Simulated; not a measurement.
Consider SnO2.

```xyz
24
Lattice="10.5806 0.0000 0.0000 0.0000 10.5806 0.0000 0.0000 0.0000 3.1759" Properties=species:S:1:pos:R:3 pbc="T T T"
Sn    1.7542    3.6952    0.0000
Sn    7.0444    8.9854    1.5879
Sn    3.6952    8.8264    0.0000
Sn    8.9854    3.5361    1.5879
Sn    6.8854    1.7542    0.0000
Sn    1.5951    7.0444    1.5879
Sn    3.5361    1.5951    1.5879
Sn    8.8264    6.8854    0.0000
O     4.8556    1.6906    0.0000
O    10.1459    6.9809    1.5879
O     1.6906    5.7249    0.0000
O     6.9809    0.4347    1.5879
O     8.8900    4.8556    0.0000
O     3.5997   10.1459    1.5879
O     0.4347    3.5997    1.5879
O     5.7249    8.8900    0.0000
O     3.0747    3.6384    1.5879
O     8.3650    8.9287    0.0000
O     8.9287    2.2156    0.0000
O     3.6384    7.5059    1.5879
O     2.2156    1.6518    0.0000
O     7.5059    6.9421    1.5879
O     1.6518    8.3650    0.0000
O     6.9421    3.0747    1.5879
```

Space group I4/m; a cell that goes back to a database of computed crystals (as listed there, or changed since), not necessarily the ambient phase.

Theory: DFT LDA, scalar-relativistic, plane waves, PAW.

Q: Predict the valence pseudo-density and electron localisation function between the atoms.

A: Sn–O (2.03 Å): ρ is about 0.71 e/Å³ halfway; the ELF peaks at about 0.80 in the valence shell of O, 0.6 Å from its nucleus, and is about 0.25 at the midpoint; no localised pair shows between them.
Sn–O (2.07 Å): the density is about 0.66 e/Å³ at the midpoint; the ELF peaks at about 0.80 in the valence shell of O, 0.6 Å from its nucleus, and is about 0.25 at the midpoint: no shared electron pair shows on this line.

Q: Does the calculation give a band gap?

A: It is gapped, with a Kohn–Sham gap of 2.0 eV on the k-point mesh, an upper bound to the gap of this method.

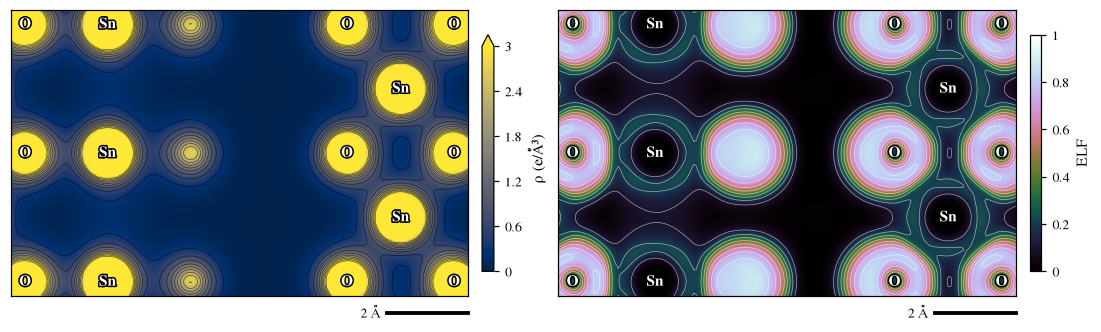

Computed valence pseudo-density and electron localisation function on the (100) plane of the conventional cell, in this order. Atoms just off the plane (O, 0.5 Å away) can leave unmarked features too.

Core electrons are frozen (PAW), and the valence fields are smoothed inside the atomic spheres.

Run time: the LDA single point behind this (12 atoms in its input) needed 35 s of wall time on 2 threads of Arm Neoverse V2, with a peak memory of 0.83 GiB. Command: `dft run input.yaml --threads 2 --pin off --max-ram 5120MiB --backend cpu --events-out ev --progress --plain --runs-dir out`. The host was shared, so the time is rough. The program was a development build.
